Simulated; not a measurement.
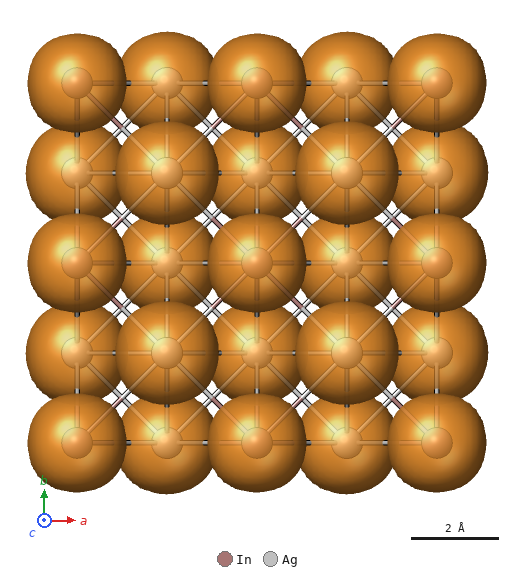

Figure. InAg₃. Isosurface of the valence charge density (pseudo) at 0.3 e/Å³ (orange), seen along the c axis. Sticks mark near contacts.

Space group Pm-3m; computed pressure about 6 GPa in this cell.

The calculation used an electronic-structure code, Kohn-Sham DFT of a periodic cell, PBE, built-in PAW.

The density is the valence pseudo-density of a PAW calculation; it isn't the true density close to the nuclei.

```cif
data_structure
_symmetry_space_group_name_H-M 'P 1'
_symmetry_Int_Tables_number 1
_cell_length_a 4.1440
_cell_length_b 4.1440
_cell_length_c 4.1440
_cell_angle_alpha 90.000
_cell_angle_beta 90.000
_cell_angle_gamma 90.000
_cell_volume 71.16
loop_
_atom_site_label
_atom_site_type_symbol
_atom_site_fract_x
_atom_site_fract_y
_atom_site_fract_z
_atom_site_occupancy
In1 In 0.00000 0.00000 0.00000 1
Ag1 Ag 0.50000 0.50000 0.00000 1
Ag2 Ag 0.50000 0.00000 0.50000 1
Ag3 Ag 0.00000 0.50000 0.50000 1
```

> How is the density connected at this value?

At this value the density breaks into separate islands; it holds about 90 % of the electrons treated as valence (semicore included). It bridges none of the near contacts. It is pinched off along the shortest In–Ag (2.93 Å) and Ag–Ag (2.93 Å) contacts. On the grid the lowest density along these lines, outside the cores, is 0.21 e/Å³ (In–Ag, 2.93 Å) and 0.21 e/Å³ (Ag–Ag, 2.93 Å).

The PBE single point behind this (4 atoms in its input) needed 1.7 s on 2 threads of AMD EPYC 7B13 (Zen 3), with a peak memory of 0.44 GiB. The command was `dft run input.yaml --threads 2 --pin off --max-ram 5120MiB --backend cpu --events-out ev --progress --plain --runs-dir out`. The host was shared with other jobs. The program was a development build.
